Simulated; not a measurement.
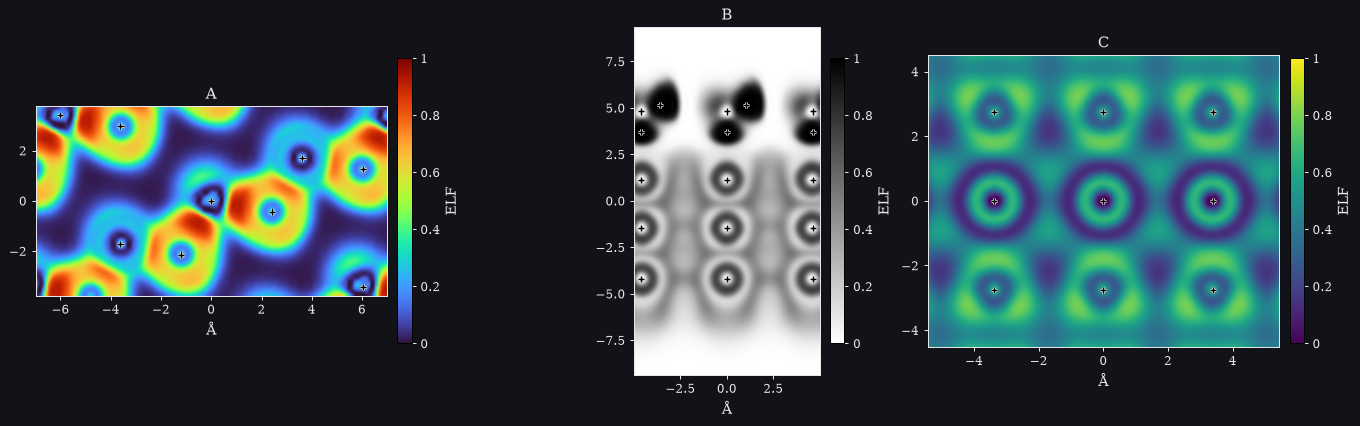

The ELF of 3 systems, each on a plane through atoms (crosses mark nuclei in the plane).

Method: DFT PBEsol, scalar-relativistic, plane waves, PAW.

System 1: Ta₈H₄C (slab), the (100) plane of the calculation cell, a cut from vacuum to vacuum. Relaxed with some atoms held in place (force components of up to 1.9 eV/Å remain on those).

```xyz
13
Lattice="4.6394 0.0000 0.0000 -2.3197 4.0178 0.0000 0.0000 0.0000 27.0787" Properties=species:S:1:pos:R:3 pbc="T T T"
Ta    2.3197    1.3393    8.5000
Ta    0.0000    2.6785    9.4470
Ta    0.0000    0.0000   10.3939
Ta    2.3197    1.3393   11.3411
Ta    0.0000    2.6785   12.1876
Ta    0.0000    0.0000   13.3013
Ta    2.3197    1.3393   14.1218
Ta    0.0000    2.6785   14.7937
H     0.0000    2.6785   17.3575
C     0.0000    2.6785   18.4655
H     1.0409    2.6949   18.8121
H    -0.5346    3.5718   18.8121
H    -0.5062    1.7689   18.8121
```

System 2: TiSi₂, the (100) plane of the conventional cell. Space group Immm; a structure from a database of computed crystals, not necessarily the ambient phase; computed without spin polarisation.

System 3: AlGaAs₂, the (11̄0) plane of the calculation cell. Space group R3m; a structure from a database of computed crystals, not necessarily the ambient phase; changed on purpose from its base cell (all As atoms moved 0.04 A in one direction; relaxed back).

```
Al Ga As
1.0
     2.00509   -3.47295   -0.00002
     4.01017   -0.00001    0.00000
     2.00510   -1.15759   13.07530
Al Ga As
2 2 4
Direct
  0.50009 0.50019 0.49956
  0.00009 0.00019 0.99956
  0.75000 0.74990 0.75016
  0.25000 0.24990 0.25016
  0.93754 0.93745 0.18754
  0.43754 0.43745 0.68754
  0.68736 0.68746 0.93774
  0.18736 0.18746 0.43774
```

Which map belongs to which system?

Answer. Panel A is system 3, AlGaAs₂: the plane holds Al, Ga and As. Al–As (2.46 Å): the ELF is about 0.90 at the midpoint. Panel B is system 1, Ta₈H₄C: the plane holds Ta, H and C. C–H (1.10 Å): the ELF climbs to about 1 towards the hydrogen, as it does in any bond to H (an ordinary covalent bond to hydrogen). Panel C is system 2, TiSi₂: the plane holds Ti and Si. Ti–Si (2.75 Å): the ELF peaks at about 0.75 in the valence shell of Si, 0.9 Å from its nucleus, and is about 0.45 at the midpoint.

Wall time of the runs: PBEsol relaxation (13 atoms), 85 s on 4 threads; PBEsol cell relaxation (2 runs, 3 to 8 atoms), 6.4 to 8.7 min each on 1 to 2 threads. They ran on Arm Neoverse V2 or Intel Xeon at 2.5 GHz (Skylake/Cascade Lake). Launch command of the longest: `dft run input.yaml --threads 1 --pin off --max-ram 2560MiB --backend cpu --events-out ev --progress --plain --runs-dir out`. This isn't a like-for-like benchmark. The hosts were shared with other jobs. The program was a development build.
